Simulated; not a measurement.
System: GeSe2.

```xyz
48
Lattice="12.1349 0.0000 0.0000 0.0000 -12.1349 0.0000 -6.0674 6.0674 -9.6514" Properties=species:S:1:pos:R:3 pbc="T T T"
Ge    9.1012   -3.0337    0.0000
Ge    6.0674    0.0000   -4.8257
Ge    3.0337   -3.0337    0.0000
Ge    0.0000    0.0000   -4.8257
Ge    9.1012   -9.1012    0.0000
Ge    6.0674   -6.0674   -4.8257
Ge    3.0337   -9.1012    0.0000
Ge    0.0000   -6.0674   -4.8257
Ge    0.0000   -3.0337   -2.4128
Ge   -3.0337    0.0000   -7.2385
Ge    6.0674   -3.0337   -2.4128
Ge    3.0337    0.0000   -7.2385
Ge    0.0000   -9.1012   -2.4128
Ge   -3.0337   -6.0674   -7.2385
Ge    6.0674   -9.1012   -2.4128
Ge    3.0337   -6.0674   -7.2385
Se    1.4180   -1.5168   -3.6192
Se   -1.6157    1.5169   -8.4448
Se    7.4855   -1.5168   -3.6192
Se    4.4517    1.5169   -8.4448
Se    1.4180   -7.5842   -3.6192
Se   -1.6157   -4.5505   -8.4448
Se    7.4855   -7.5842   -3.6192
Se    4.4517   -4.5505   -8.4448
Se   -1.5168   -1.4180   -6.0322
Se    1.5169   -4.4517   -1.2065
Se    4.5506   -1.4180   -6.0322
Se    7.5844   -4.4517   -1.2065
Se   -1.5168   -7.4855   -6.0322
Se    1.5169  -10.5192   -1.2065
Se    4.5506   -7.4855   -6.0322
Se    7.5844  -10.5192   -1.2065
Se    1.6157    4.5505   -8.4448
Se    4.6494    1.5168   -3.6192
Se   -4.4517    4.5505   -8.4448
Se   -1.4180    1.5168   -3.6192
Se    1.6157   -1.5169   -8.4448
Se    4.6494   -4.5506   -3.6192
Se   -4.4517   -1.5169   -8.4448
Se   -1.4180   -4.5506   -3.6192
Se   10.6179   -1.6157   -1.2065
Se    7.5842    1.4180   -6.0322
Se    4.5505   -1.6157   -1.2065
Se    1.5168    1.4180   -6.0322
Se   10.6179   -7.6831   -1.2065
Se    7.5842   -4.6494   -6.0322
Se    4.5505   -7.6831   -1.2065
Se    1.5168   -4.6494   -6.0322
```

Space group I-42d (the run itself found I-4).

These are results of DFT PBE, scalar-relativistic, plane waves, PAW, not measurements.

Question: What will maps of the valence pseudo-density and electron localisation function show?

Answer: Ge–Se (2.40 Å): ρ is about 0.58 e/Å³ halfway; the ELF is about 0.75 at the midpoint.

Question: Does the calculation give a band gap?

Answer: It is gapped, with a Kohn–Sham gap of 1.6 eV at the computed k-points, an upper bound to the gap of this method.

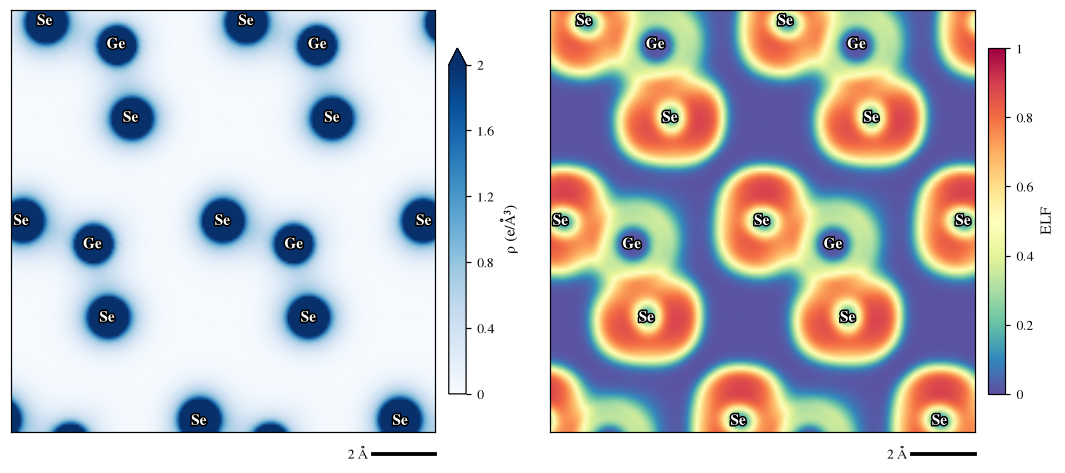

Computed valence pseudo-density and electron localisation function on the (11̄0) plane of the calculation cell, in this order. 

In a PAW calculation such maps are meaningful between the atoms, not at the nuclei.

A run of the PBE single point behind this (48 atoms in its input) needed 57 s on 4 threads of Intel Xeon Platinum 8259CL (Skylake/Cascade Lake), with a peak memory of 7.8 GiB. Launch command: `dft run input.yaml --threads 4 --pin off --max-ram 10240MiB --backend cpu --events-out ev --progress --plain --runs-dir out`. The host was shared, and the program was a development build.
